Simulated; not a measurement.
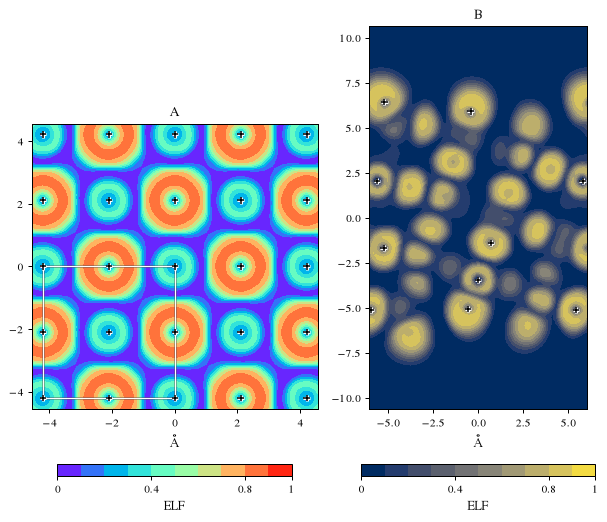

The ELF of 2 systems, each on a plane through atoms (crosses mark nuclei in the plane).

Level of theory: DFT PBEsol, scalar-relativistic, plane waves, PAW.

System 1: MgO, the (001) plane of the conventional cell. Space group Fm-3m; a cell that goes back to a database of computed crystals (as listed there, or changed since), not necessarily the ambient phase.

```yaml
crystal:
  lattice:
    - [4.21405, 0.00000, 0.00000]
    - [0.00000, 4.21405, 0.00000]
    - [0.00000, 0.00000, 4.21405]
  atoms:
    - { symbol: Mg, position: [0.00000, 0.00000, 0.00000] }
    - { symbol: Mg, position: [0.50000, 0.50000, 0.00000] }
    - { symbol: Mg, position: [0.50000, 0.00000, 0.50000] }
    - { symbol: Mg, position: [0.00000, 0.50000, 0.50000] }
    - { symbol: O, position: [0.50000, 0.00000, 0.00000] }
    - { symbol: O, position: [0.00000, 0.50000, 0.00000] }
    - { symbol: O, position: [0.00000, 0.00000, 0.50000] }
    - { symbol: O, position: [0.50000, 0.50000, 0.50000] }
```

System 2: W$_{11}$O$_{24}$ (slab), the (11̄0) plane of the calculation cell, a cut from vacuum to vacuum. 

```yaml
crystal:
  lattice:
    - [2.66971, 0.00000, 0.00000]
    - [0.00000, 11.08009, 0.00000]
    - [0.00000, 0.00000, 27.05373]
  atoms:
    - { symbol: O, position: [0.50000, 0.46555, 0.26201] }
    - { symbol: O, position: [0.00000, 0.05019, 0.28184] }
    - { symbol: W, position: [0.00000, 0.39445, 0.30450] }
    - { symbol: O, position: [0.00000, 0.73616, 0.31330] }
    - { symbol: O, position: [0.50000, 0.26270, 0.31072] }
    - { symbol: W, position: [0.50000, 0.08363, 0.33143] }
    - { symbol: O, position: [0.50000, 0.92574, 0.36243] }
    - { symbol: O, position: [0.00000, 0.46730, 0.36649] }
    - { symbol: W, position: [0.00000, 0.78915, 0.37212] }
    - { symbol: O, position: [0.00000, 0.14018, 0.38502] }
    - { symbol: O, position: [0.50000, 0.67007, 0.40018] }
    - { symbol: W, position: [0.50000, 0.50218, 0.42422] }
    - { symbol: O, position: [0.50000, 0.33021, 0.43759] }
    - { symbol: O, position: [0.00000, 0.85330, 0.44860] }
    - { symbol: W, position: [0.00000, 0.19497, 0.45315] }
    - { symbol: O, position: [0.00000, 0.54252, 0.47752] }
    - { symbol: O, position: [0.50000, 0.06540, 0.47332] }
    - { symbol: W, position: [0.50000, 0.90000, 0.50000] }
    - { symbol: O, position: [0.50000, 0.73460, 0.52668] }
    - { symbol: O, position: [0.00000, 0.25748, 0.52248] }
    - { symbol: W, position: [0.00000, 0.60503, 0.54685] }
    - { symbol: O, position: [0.00000, 0.94670, 0.55140] }
    - { symbol: O, position: [0.50000, 0.46979, 0.56241] }
    - { symbol: W, position: [0.50000, 0.29782, 0.57578] }
    - { symbol: O, position: [0.50000, 0.12993, 0.59982] }
    - { symbol: O, position: [0.00000, 0.65982, 0.61498] }
    - { symbol: W, position: [0.00000, 0.01085, 0.62788] }
    - { symbol: O, position: [0.00000, 0.33270, 0.63351] }
    - { symbol: O, position: [0.50000, 0.87426, 0.63757] }
    - { symbol: W, position: [0.50000, 0.71637, 0.66857] }
    - { symbol: O, position: [0.50000, 0.53730, 0.68928] }
    - { symbol: O, position: [0.00000, 0.06384, 0.68670] }
    - { symbol: W, position: [0.00000, 0.40555, 0.69550] }
    - { symbol: O, position: [0.00000, 0.74981, 0.71816] }
    - { symbol: O, position: [0.50000, 0.33445, 0.73799] }
```

Q: Which map belongs to which system?

A: Panel A is system 1, MgO: the plane holds Mg and O. Mg–O (2.11 Å): the ELF peaks at about 0.85 in the valence shell of O, 0.6 Å from its nucleus, and is about 0.35 at the midpoint; an ionic contact with no shared pair. Panel B is system 2, W$_{11}$O$_{24}$: the plane holds O and W. W–O (1.70 Å): the ELF peaks at about 0.75 in the valence shell of O, 0.5 Å from its nucleus, and drops to about 0.35 between the two atoms.

Wall times: PBEsol cell relaxation (2 atoms), 4.5 s on 4 threads of Intel Xeon at 2.7 GHz; PBEsol relaxation (35 atoms), 11 min on 4 threads of Intel Xeon Platinum 8375C (Ice Lake). Launch command: `dft run input.yaml --threads 4 --pin off --max-ram 10240MiB --backend cpu --events-out ev --progress --plain --runs-dir out`. This isn't a like-for-like benchmark. The hosts were shared, so the times are rough. The program was a development build.
